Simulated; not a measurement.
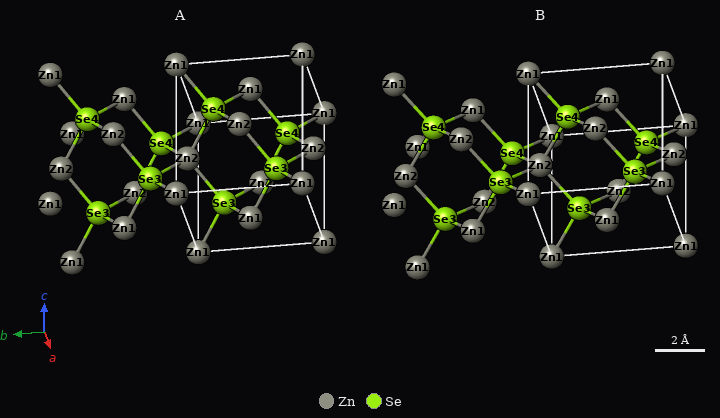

Two geometries of solid ZnSe (set up in F-43m): one is the relaxed structure, the other was perturbed away from it. The picture is a ball-and-stick view of the conventional cell (2 times the calculation's cell), repeated 1 × 2 × 1 with one cell outlined, seen from a free direction. Lengths and directions refer to the drawn axes.

All numbers below come from DFT PBEsol, scalar-relativistic, plane waves, PAW. (plane-wave cutoff 420 eV; k-point mesh 8 × 8 × 6; occupations gaussian; smearing width 0.02 eV; no spin polarisation)

Q: Which is the distorted one, and what does the distortion cost?

A: Structure A is the perturbed one. Biaxial strain in the a–b plane, −6.0 %, is applied. The c axis and the atoms are relaxed. The drawn cell changes as follows: a = b 5.633 → 5.295 Å (−6.0 %), c 5.633 → 6.022 Å (+6.9 %); the volume changes by −5.5 %. No atom moves by more than 0.005 Å relative to the cell. Near-neighbour distances before and after: Se–Zn 2.439 → 2.402 Å. The space group (tolerance 0.01 Å) goes from F-43m (No. 216) to I-4m2 (No. 119). Energy change: +45.5 meV per atom. The pressure goes from 0.0 to 3.8 GPa. The principal stresses (compression positive) are 0.0 GPa along c and 5.8 GPa across it. The gap on the k-mesh goes from 1.24 to 1.18 eV.

Wall time of the runs with 4 atoms in the input, where recorded: PBEsol single point, 9 s; PBEsol cell relaxation, 45 s. They ran on one thread of Intel Xeon 6975P-C (Granite Rapids). Launch command: `dft run input.yaml --threads 1 --pin off --max-ram 2560MiB --backend cpu --events-out ev --progress --plain --runs-dir out`. This isn't a like-for-like benchmark. The hosts were shared, and the program was a development build.
